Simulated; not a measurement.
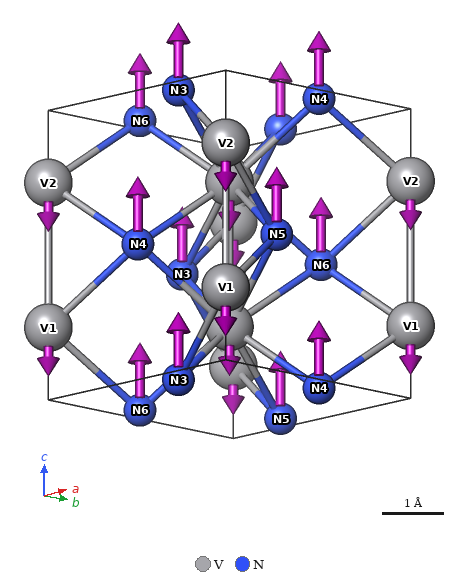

The lowest optical mode of a crystal of VN2, space group I4/mcm (No. 140), at the zone centre. The purple arrows are the displacements of the atoms (eigenvector over the root of the mass), of arbitrary overall length and sign. A ball-and-stick model of the conventional cell (2 times the calculation's cell), seen from a free direction. Lengths and directions refer to the drawn axes.

Computed with DFT PBEsol, scalar-relativistic, plane waves, PAW.

The input:
```yaml
crystal:
  lattice:
    - [-2.1286281853, 2.1286281853, 2.4641669472]
    - [2.1286281853, -2.1286281853, 2.4641669472]
    - [2.1286281853, 2.1286281853, -2.4641669472]
  atoms:
    - { symbol: V, position: [0.25, 0.25, 0.0] }
    - { symbol: V, position: [0.75, 0.75, 0.0] }
    - { symbol: "N", position: [0.1142801445, 0.6142801445, 0.728560289] }
    - { symbol: "N", position: [0.6142801445, 0.8857198555, 0.5] }
    - { symbol: "N", position: [0.8857198555, 0.3857198555, 0.271439711] }
    - { symbol: "N", position: [0.3857198555, 0.1142801445, 0.5] }
basis:
  ecutwfc: 420
kpoints:
  mp_grid: { grid: [12, 12, 12] }
hamiltonian:
  xc: pbesol
scf:
  occupations: { method: fermi_dirac, width: 0.15 }
output:
  eigenvalues: true
phonons:
  method: dfpt
  eigenvectors: true
```

Command:
```bash
dft run input.yaml --threads 2 --pin off --max-ram 6144MiB --backend cpu --events-out ev --progress --plain --runs-dir out
```

The frequencies depend somewhat on the k-mesh and the smearing.

> Is the structure stable against all modes at this point?

Yes: this softest mode has a real frequency, and so have all others here. That speaks for this wave vector alone: the rest of the zone isn't judged here. This is the A₂u mode at 7.28 THz, the lowest optical level, infrared-active by symmetry. The N sublattice moves against the V sublattice, along c; the kinetic energy is shared as N 65 %, V 35 %. In this calculation the crystal has no gap, so free carriers would screen its infrared response.

Cost: the PBEsol phonon run behind this took 5.4 min of wall time on 2 threads of virtual AMD Turin (Zen 5), with a peak memory of 3.8 GiB. The host was shared with other jobs. The program was a development build.
